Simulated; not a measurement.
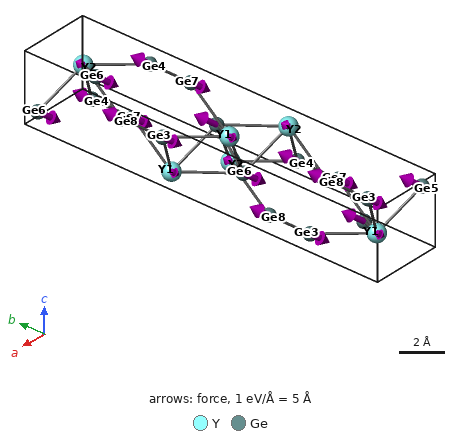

Starting geometry of a crystal of YGe$_{3}$ (built on the database_63 type) with the computed forces as purple arrows. Style: ball-and-stick. Shown: the conventional cell (2 times the calculation's cell), from a free direction. Lengths and directions refer to the drawn axes.

Case: structure listed in a database for this formula (Cmcm, No. 63).

The calculation used DFT PBE, scalar-relativistic, plane waves, PAW. Set-up: plane-wave cutoff 420 eV; k-point mesh 10 × 10 × 10; occupations gaussian; smearing width 0.1 eV; no spin polarisation; cell and atoms relaxed; force threshold 0.01 eV/Å; at most 80 steps.

**What follows when this structure is relaxed?**

It isn't relaxed: the largest force vector, on Ge atoms, is 0.27 eV/Å. The atoms end up moving mostly along the starting forces (cosine between the two patterns 0.93). After 3 accepted moves (4 points after the start) the energy has fallen by 4.0 meV per atom. The largest force component goes from 0.27 to 0.0043 eV/Å. Pressure: 1.43 GPa at the start and 0.00 GPa at the end. The SCF was repeated once at an unchanged geometry on a basis and grid sized afresh for the cell, which shifted the energy by less than 0.05 meV per atom at most. The largest moves relative to the cell, 0.031 Å, are those of Y1, Y2, Ge5 and Ge6. Y1 goes along −b. Largest moves by element: Y 0.031 Å, Ge 0.030 Å. Cell: a 4.024 → 4.051 Å (+0.7 %), b 21.073 → 21.000 Å (−0.3 %), c 3.895 → 3.938 Å (+1.1 %). Volume +1.4 %. Some distances before and after: Ge5–Ge6 2.516 → 2.568 Å, Ge3–Ge8 2.468 → 2.509 Å, Y1–Ge7 3.005 → 3.016 Å, Y1–Ge3 3.014 → 3.023 Å. The space group stays Cmcm (No. 63). The run took 86 s on 4 threads of Intel(R) Xeon(R) 6975P-C (Granite Rapids), with other jobs on the host, peak memory 1.6 GiB.
